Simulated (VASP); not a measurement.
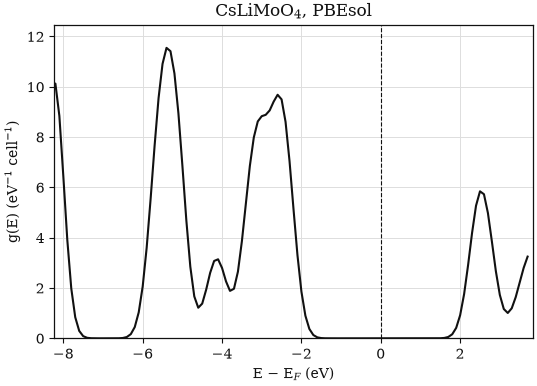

Density of states. Energies are counted from the Fermi level, put mid-gap where there is a gap. The DOS curve is built from the levels of the k mesh with Gaussians 0.55 eV wide, which also blur the band edges; ripples of that width can come from the mesh.

System: CsLiMoO₄, space group F-43m, 7 atoms in the primitive cell.

```
Cs Li Mo O
1.0
     0.00000    4.20148    4.20148
     4.20148    0.00000    4.20148
     4.20148    4.20148    0.00000
Cs Li Mo O
1 1 1 4
Direct
  0.75000 0.75000 0.75000
  0.50000 0.50000 0.50000
  0.25000 0.25000 0.25000
  0.88608 0.37131 0.37131
  0.37131 0.37131 0.88608
  0.37131 0.88608 0.37131
  0.37131 0.37131 0.37131
```

Method: PBEsol, VASP PAW PBE potentials, release 64 (Cs_sv, Li_sv, Mo_sv, O), no spin polarisation, no spin-orbit coupling, 6×6×6 k mesh, 520 eV cutoff, Gaussian smearing of 0.03 eV (VASP 6.6.1).

Is there a gap at the Fermi level, and how wide?

There is a gap; over the k points computed it is 4.45 eV (indirect; the smallest direct gap on the k mesh is 4.63 eV).

The PAW data sets were made with another functional. LDA, GGA and most meta-GGA functionals understate gaps. The cell comes from a database of computed structures, and whether it is the stable form of this composition wasn't checked. The cell was derived from a database entry in an earlier step, so it needn't be the measured one.

The PBEsol band structure behind this (7 atoms in its input) took 5.7 min of wall time on 2 MPI ranks of Intel Xeon Platinum 8488C (Sapphire Rapids). Launch command: `mpirun -np 2 vasp_std > vasp.out`. The host was shared with other jobs, which can slow a run.
